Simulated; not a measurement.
# AlNi: 7 runs along one coordinate

System: AlNi (Pmmm, 2 atoms in the cell).
Method: DFT PBEsol, scalar-relativistic, plane waves, PAW, PAW set soft_1, no spin polarisation.

The 7 runs differ only in the geometry, by a strain of the cell at fixed fractional positions. Against run 4, the strain is εxx = η, εxy = −η and εyy = η. The structure derives from a Materials Project entry.

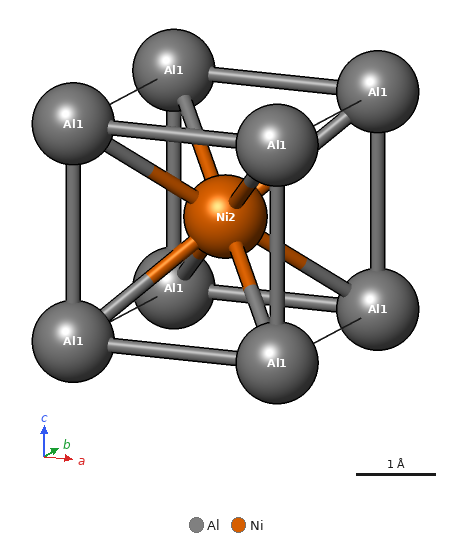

Figure 1. The structure of run 4 (ball-and-stick view of the cell of the calculation, seen slightly off an axis; atoms are numbered from 1 in the order of the input). An atom can appear more than once, as a periodic image.

### Input of run 4
```yaml
crystal:
  lattice:
    - [2.0211996424, -2.0211459319, 0.0]
    - [2.2435256948, 2.2434778925, 0.0]
    - [0.0, 0.0, 2.8688666979]
  atoms:
    - { symbol: Al, position: [0.0, 0.0, 0.0] }
    - { symbol: Ni, position: [0.5, 0.5, 0.5] }
basis:
  ecutwfc: 520.0
kpoints:
  mp_grid: { grid: [16, 16, 16] }
hamiltonian:
  xc: pbesol
  pseudopotentials: { kind: paw, paw: { folder: soft_1 } }
scf:
  occupations: { method: gaussian, width: 0.15 }
output:
  forces: true
  stress: true
  eigenvalues: true
```

Command:
```bash
dft run input.yaml --threads 2 --pin off --max-ram 4096MiB --backend cpu --events-out ev --progress --plain --runs-dir out
```

Lattice vectors (Å) and fractional positions of run 4:
```
   2.021200   -2.021146    0.000000
   2.243526    2.243478    0.000000
   0.000000    0.000000    2.868867
Al  0.000000  0.000000  0.000000
Ni  0.500000  0.500000  0.500000
```

Run 5 differs from it as follows:
```diff
-    - [2.0211996424, -2.0211459319, 0.0]
-    - [2.2435256948, 2.2434778925, 0.0]
+    - [2.0953776693, -2.0953219876, 0.0]
+    - [2.243527666, 2.2434759213, 0.0]
```

### Results, with one run withheld

```csv
run,strain parameter η (%),"free energy per atom, from the lowest run given (meV)",pressure (GPa)
1,−5.5001,36.97,4.62
2,−3.6651,0.00,−3.35
3,−1.8350,0.37,−9.40
4,0.0000,27.35,−14.03
5,1.8350,?,?
6,3.6651,131.24,−20.34
7,5.5001,199.43,−22.43
```

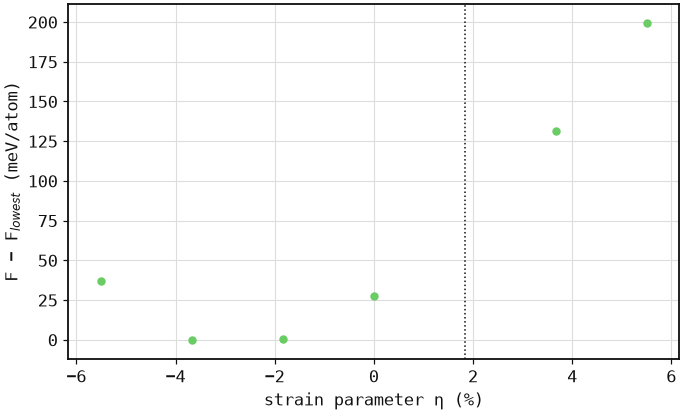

Figure 2. Free energy per atom of the runs given; the dotted line marks run 5.

Fit the runs given and predict run 5.

A cubic polynomial in the coordinate, fitted to the 6 runs given, misses them by at most 1.29 meV per atom. With x = η + 0.3058, it reads F = 20.263 + 18.462 x + 3.1935 x² − 0.18482 x³ (meV per atom). At run 5 it gives 72.61 meV per atom, and the run itself gives 72.69. The fit has its minimum at η = −2.6991 %.

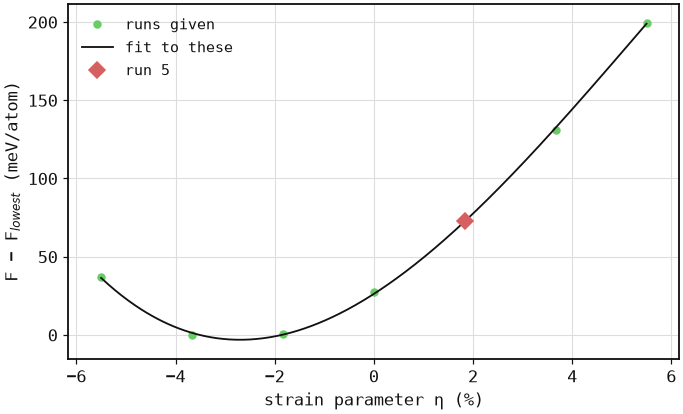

Figure 3. The fit and the withheld run.

### Output, shortened to warnings, some set-up lines, iterations and results (run 5)
```
Warning: 4 symmetry operations that the atoms keep within the bar at which the run's group was sought (crystal.symmetry.tolerance 1.0e-5, or twice it) were not taken beside the 4 unitary ones that the detection took (of a slab, those that keep its plane). If the more symmetric cell is meant, write the vectors of crystal.lattice to more decimals, or, with the positions in fractional coordinates, …
Warning: [file] the record states the generating functional pbe (its physics header spells it `PBE`), which answers neither for hamiltonian.xc's functional nor for the pbesol family's — results may be inconsistent (PPs are generated against a specific XC)
Warning: [file] the record states the generating functional pbe (its physics header spells it `PBE`), which answers neither for hamiltonian.xc's functional nor for the pbesol family's — results may be inconsistent (PPs are generated against a specific XC)
Basis set: ecut = 520 eV, 731 PW (Γ), exchange–correlation on 48×48×48 points (8 copies of the dense FFT grid, shifted against one another)
Symmetry: 4 space group operations
k-points: 1170 of 4096
Initial density: superposition of atomic densities (chi_scale 0.1, normalization cell, long waves kept (reshape's long-wave potential 0.00 eV rms))
[...]
SCF iter   1: F=—  HF=-6331.144153 eV  |F-HF|=—  |Δ(HF+E_count)|=         —  Δρ=1.07e-1  dr2=2.86e0  ethr=3.10e-3  ⟨swp⟩=4.1  Hψ=78019  notcnv=0
SCF iter   2: F=—  HF=-6330.909411 eV  |F-HF|=—  |Δ(HF+E_count)|=   2.35e-1  Δρ=7.05e-2  dr2=1.43e0  ethr=3.10e-3  ⟨swp⟩=2.0  Hψ=31666  notcnv=0  defer=323
SCF iter   3: F=—  HF=-6330.672356 eV  |F-HF|=—  |Δ(HF+E_count)|=   2.37e-1  Δρ=3.32e-2  dr2=2.52e-1  ethr=3.10e-3  ⟨swp⟩=2.0  Hψ=22648  notcnv=0  defer=323
SCF iter   4: F=—  HF=-6330.636375 eV  |F-HF|=—  |Δ(HF+E_count)|=   3.60e-2  Δρ=5.96e-3  dr2=6.12e-3  ethr=1.20e-3  ⟨swp⟩=2.0  Hψ=31563  notcnv=0  defer=289
SCF iter   5: F=—  HF=-6330.636590 eV  |F-HF|=—  |Δ(HF+E_count)|=   2.15e-4  Δρ=2.06e-3  dr2=8.13e-4  ethr=2.91e-5  ⟨swp⟩=2.2  Hψ=22957  notcnv=0  defer=283
SCF iter   6: F=—  HF=-6330.636503 eV  |F-HF|=—  |Δ(HF+E_count)|=   8.74e-5  Δρ=7.15e-4  dr2=1.02e-4  ethr=3.87e-6  ⟨swp⟩=1.0  Hψ=17335  notcnv=0  defer=283
SCF iter   7: F=—  HF=-6330.636491 eV  |F-HF|=—  |Δ(HF+E_count)|=   1.23e-5  Δρ=1.35e-4  dr2=3.93e-6  ethr=4.86e-7  ⟨swp⟩=1.1  Hψ=17375  notcnv=0  defer=283
SCF iter   8: F=—  HF=-6330.636501 eV  |F-HF|=—  |Δ(HF+E_count)|=   1.07e-5  Δρ=5.41e-6  dr2=3.19e-9  ethr=4.76e-10  ⟨swp⟩=5.0  Hψ=74481  notcnv=0
SCF iter   9: F=-6330.636501 eV  HF=-6330.636501 eV  |F-HF|=5.38e-10  |Δ(HF+E_count)|=   1.28e-9  Δρ=1.57e-6  dr2=5.31e-10  ethr=1.52e-11  ⟨swp⟩=1.5  Hψ=52766  notcnv=0
SCF 1 converged in 9 iterations: F = -6330.636501 eV  dr2 = 5.31e-10
SCF converged after 9 iterations
Free energy (F): -6330.636501 eV
Harris-Foulkes:  -6330.636501 eV  (|F-HF|=5.38e-10)
Internal energy: -6330.624784 eV  (E = F + TS)
E sigma→0 (E₀):  -6330.630642 eV
Entropy (-TS):   -0.011718 eV (-5.859 meV/atom)
Fermi energy:    11.813508 eV
--- Per-component energies (eV) ---
  E_band       = -373.491349
  E_kinetic    = 363.595464
  E_local      = -3921.507128  (includes V_loc(G=0)·N_el)
  E_nonlocal   = -104.891864
  E_hartree    = 2034.363406
  E_xc         = -149.244199
  E_vxc        = -174.310951  (∫ρ·V_xc dr)
  E_paw        = -2081.195289  (= ΣΔE_a)
  E_vpaw       = -605.102089  (= ΣTr[D̂ρ^β])
  E_aug_tail   = 0.000409  (compensation charges beyond the density's cutoff)
  E_ewald      = -2471.962010
  E_core_change = 0.216428  (= ΣΔE_core)
  E_smearing   = -0.011718  (= −TS)
  E_closure    = 0.000000  (closes the sum)
  Σ components = -6330.636501   (vs F -6330.636501, Δ=0.00e0)
--- Forces (eV/Å), atoms counted from 1 ---
  atom   1  Al     0.00000000     0.00000000     0.00000000
  atom   2  Ni     0.00000000    -0.00000000     0.00000000
  max |Σ_I F_I| component: 1.58e-30 eV/Å
--- Stress (GPa, compression-positive) ---
      -18.810621      -1.081552       0.000000
       -1.081552     -18.806941       0.000000
        0.000000       0.000000     -15.198806
  P = ⅓ Tr σ = -17.6055 GPa (-176.055 kbar)
```

The program warns: near-symmetries of the structure were not used; the PAW datasets were made with another functional. The run has no spin polarisation, so a magnetic state may lie lower.

Time and hardware: 7 timed runs behind this (PBEsol single point; inputs of 2 atoms) took 18 to 41 s of wall time each (median 28 s), on 2 threads of Arm Neoverse N1. The hosts were shared, and the program was a development build.
